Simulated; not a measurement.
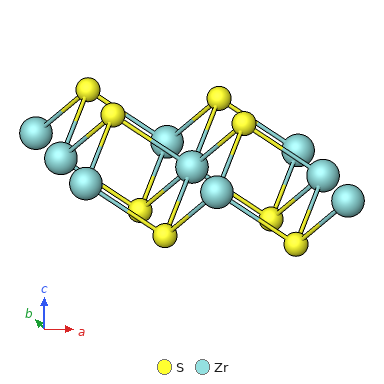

System: ZrS₂ (a slab or sheet, periodic in two directions). The picture shows the slab (repeated in the plane, vacuum cut away).

The given structure:
```yaml
crystal:
  lattice:
    - [3.64820, 0.00000, 0.00000]
    - [-1.82410, 3.15940, 0.00000]
    - [0.00000, 0.00000, 31.84280]
  atoms:
    - { symbol: S, position: [0.66667, 0.33333, 0.45419] }
    - { symbol: Zr, position: [0.00000, 0.00000, 0.50000] }
    - { symbol: S, position: [0.33333, 0.66667, 0.54581] }
```

Calculation: a free-standing sheet under strain in its plane, atoms relaxed at each strain, energy counts from the given unstrained cell, the sheet is isolated along c, plane waves with PAW datasets, Γ-centred k mesh. Level: PBE with D3(BJ), no spin polarisation.

- wave cutoff: 420 eV
- k mesh: 12×12×1
- occupations: Gaussian
- smearing width: 0.02 eV
- boundary: isolated
- strain kind: along x

What does the calculation give for the energy change against strain? The strain takes the values −2, 0, 2, 5 %.

The energy rises on both sides of the starting structure, which is therefore a minimum along this path. The energy change is 11.65 meV/cell at strain −2 % and 63.72 meV/cell at 5 %; the lowest computed point is at strain 0 % (0.00 meV/cell).

| strain (%) | energy change (meV/cell) |
| --- | --- |
| −2 | 11.65 |
| 0 | 0.00 |
| 2 | 10.79 |
| 5 | 63.72 |

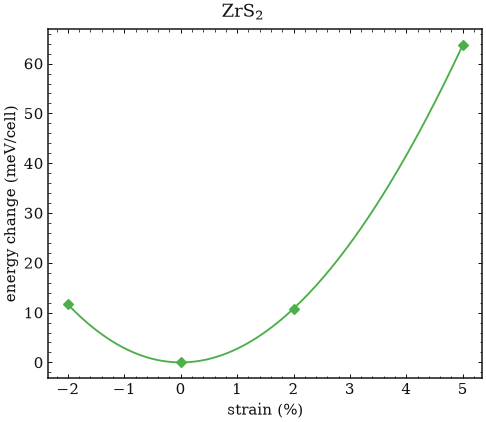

Wall times with 3 atoms in the input: PBE+D3(BJ) cell relaxation, 40 s on one thread of Arm Neoverse V2; PBE+D3(BJ) relaxation (3 runs), 68 to 89 s each on one thread of Arm Neoverse V1. Launch command: `dft run input.yaml --threads 1 --pin off --max-ram 2560MiB --backend cpu --events-out ev --progress --plain --runs-dir out`. Each time covers all that its run computed. The hosts were shared with other jobs. The program was a development build.
